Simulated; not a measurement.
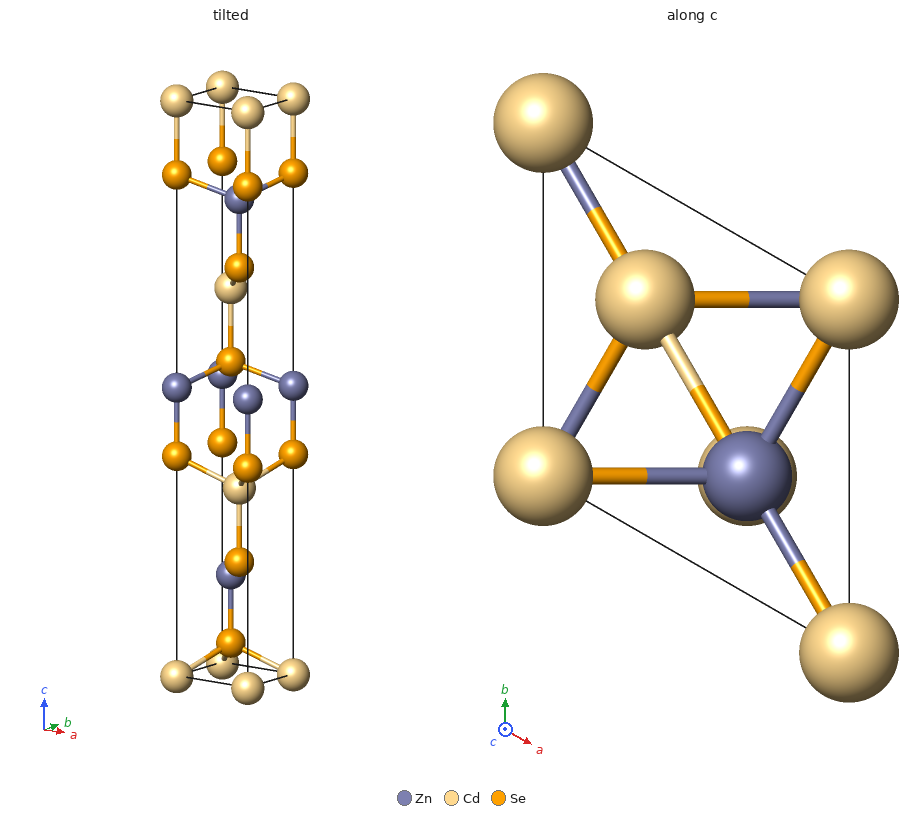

Drawn in the ball-and-stick manner and seen slightly off an axis and along the c axis. The conventional unit cell is drawn as a box.

ZnCdSe$_{2}$, space group R3m (No. 160), a = 4.208 Å, b = 4.208 Å, c = 20.786 Å, α = 90.00°, β = 90.00°, γ = 120.00°. Its origin is a structure listed in the Materials Project. Earlier steps of the study may have refined or changed the cell and positions. It went into a calculation with the program.

This one geometry was computed with an electronic-structure code (DFT, plane waves, PAW) at four levels of theory: PBE with spin-orbit coupling, PBE, LDA and r2SCAN.

Q: Which level gives the highest pressure at this volume, and what does that say about its equilibrium volume?

A: Highest: PBE with spin-orbit coupling (0.0 GPa) and PBE (0.0 GPa), which points to the largest equilibrium volume. Lowest, with the smallest volume: LDA (-4.7 GPa). Levels within 0.5 GPa of each other can't be told apart.

Q: How does the band gap change with the level of theory?

A: LDA: a gap of 0.36 eV, direct; PBE with spin-orbit coupling: a gap of 0.49 eV, direct; PBE: a gap of 0.61 eV, direct; r2SCAN: a gap of 1.11 eV, direct.

Q: Collect the results in a table.

A:
| level | cutoff (eV) | k-mesh of the run's cell | gap (eV) | pressure (GPa) |
| --- | --- | --- | --- | --- |
| PBE with spin-orbit coupling | 420 | 9×9×9 | 0.49 | 0.0 |
| PBE | 420 | 9×9×9 | 0.61 | 0.0 |
| LDA | 420 | 9×9×9 | 0.36 | -4.7 |
| r2SCAN | 500 | 9×9×9 | 1.11 | -1.8 |

Gaps are taken on the k-mesh, the band path or extra points of each run.

Wall times with 4 atoms in the input: PBE single point, 93 s; LDA single point, 94 s; PBE single point with spin-orbit coupling, 2.4 min; r2SCAN single point, 3.6 min. They ran on one thread of Intel Xeon 6975P-C (Granite Rapids). Launch command: `dft run input.yaml --threads 1 --pin off --max-ram 2560MiB --backend cpu --events-out ev --progress --plain --runs-dir out`. Each time covers all that its run computed. The hosts were shared with other jobs. The program was a development build.
